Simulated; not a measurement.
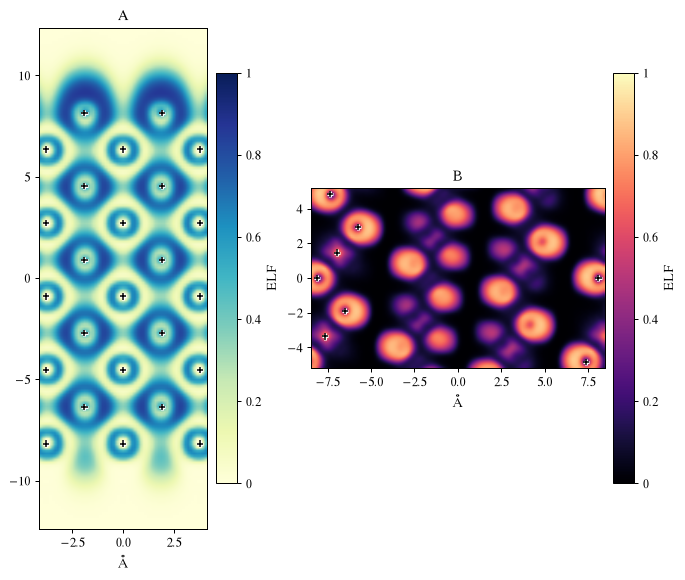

The electron localisation function of 2 systems, each on a plane through atoms (crosses mark nuclei in the plane).

Level of theory: DFT PBE, scalar-relativistic, plane waves, PAW.

System 1: TiSi (slab), the (100) plane of the calculation cell, a cut from vacuum to vacuum. Changed on purpose from its base cell (repeats removed: -1); not relaxed (largest force 0.6 eV/Å); computed without spin polarisation.

```yaml
crystal:
  lattice:
    - [4.22372, 0.00000, 0.00000]
    - [0.00000, 7.62773, 0.00000]
    - [0.00000, 0.00000, 31.33351]
  atoms:
    - { symbol: Ti, position: [0.44925, 0.50000, 0.23936] }
    - { symbol: Ti, position: [0.44925, 0.00000, 0.23936] }
    - { symbol: Si, position: [0.94925, 0.25000, 0.23936] }
    - { symbol: Si, position: [0.94925, 0.75000, 0.23936] }
    - { symbol: Ti, position: [0.94925, 0.50000, 0.29728] }
    - { symbol: Ti, position: [0.94925, 0.00000, 0.29728] }
    - { symbol: Si, position: [0.44925, 0.75000, 0.29728] }
    - { symbol: Si, position: [0.44925, 0.25000, 0.29728] }
    - { symbol: Ti, position: [0.44925, 0.50000, 0.35520] }
    - { symbol: Ti, position: [0.44925, 0.00000, 0.35520] }
    - { symbol: Si, position: [0.94925, 0.25000, 0.35520] }
    - { symbol: Si, position: [0.94925, 0.75000, 0.35520] }
    - { symbol: Ti, position: [0.94925, 0.50000, 0.41312] }
    - { symbol: Ti, position: [0.94925, 0.00000, 0.41312] }
    - { symbol: Si, position: [0.44925, 0.75000, 0.41312] }
    - { symbol: Si, position: [0.44925, 0.25000, 0.41312] }
    - { symbol: Ti, position: [0.44925, 0.50000, 0.47104] }
    - { symbol: Ti, position: [0.44925, 0.00000, 0.47104] }
    - { symbol: Si, position: [0.94925, 0.25000, 0.47104] }
    - { symbol: Si, position: [0.94925, 0.75000, 0.47104] }
    - { symbol: Ti, position: [0.94925, 0.50000, 0.52896] }
    - { symbol: Ti, position: [0.94925, 0.00000, 0.52896] }
    - { symbol: Si, position: [0.44925, 0.75000, 0.52896] }
    - { symbol: Si, position: [0.44925, 0.25000, 0.52896] }
    - { symbol: Ti, position: [0.44925, 0.50000, 0.58688] }
    - { symbol: Ti, position: [0.44925, 0.00000, 0.58688] }
    - { symbol: Si, position: [0.94925, 0.25000, 0.58688] }
    - { symbol: Si, position: [0.94925, 0.75000, 0.58688] }
    - { symbol: Ti, position: [0.94925, 0.50000, 0.64480] }
    - { symbol: Ti, position: [0.94925, 0.00000, 0.64480] }
    - { symbol: Si, position: [0.44925, 0.75000, 0.64480] }
    - { symbol: Si, position: [0.44925, 0.25000, 0.64480] }
    - { symbol: Ti, position: [0.44925, 0.50000, 0.70272] }
    - { symbol: Ti, position: [0.44925, 0.00000, 0.70272] }
    - { symbol: Si, position: [0.94925, 0.25000, 0.70272] }
    - { symbol: Si, position: [0.94925, 0.75000, 0.70272] }
    - { symbol: Ti, position: [0.94925, 0.50000, 0.76064] }
    - { symbol: Ti, position: [0.94925, 0.00000, 0.76064] }
    - { symbol: Si, position: [0.44925, 0.75000, 0.76064] }
    - { symbol: Si, position: [0.44925, 0.25000, 0.76064] }
```

System 2: NiO2, the (111) plane of the standardised cell. Space group C2/m; computed without spin polarisation.

```
CELL_PARAMETERS angstrom
2.44333 1.41067 -0.00154
-2.44333 1.41067 0.00154
0.04418 0.00000 15.97205
ATOMIC_POSITIONS crystal
Ni 0.00000 0.00000 0.00000
Ni 0.66667 0.33333 0.33333
Ni 0.33333 0.66667 0.66667
O 0.66625 0.33375 0.05897
O 0.33292 0.66708 0.39230
O 0.99959 0.00041 0.72563
O 0.00041 0.99959 0.27437
O 0.66708 0.33292 0.60770
O 0.33375 0.66625 0.94103
```

> Match each panel to its system.

Panel A is system 1, TiSi: the plane holds Ti and Si. Ti–Si (2.63 Å): the ELF peaks at about 0.75 in the valence shell of Si, 0.9 Å from its nucleus, and is about 0.40 at the midpoint. Panel B is system 2, NiO2: the plane holds Ni and O. Ni–O (1.88 Å): the ELF peaks at about 0.85 in the valence shell of O, 0.6 Å from its nucleus, and is about 0.30 at the midpoint.

Wall time of the runs: PBE single point (40 atoms), 43 s on 4 threads of AMD EPYC 9R45 (Zen 5); PBE cell relaxation (3 atoms), 61 s on 4 threads of Arm Neoverse V1. Launch command: `dft run input.yaml --threads 4 --pin off --max-ram 10240MiB --backend cpu --events-out ev --progress --plain --runs-dir out`. This isn't a like-for-like benchmark. The hosts were shared with other jobs. The program was a development build.
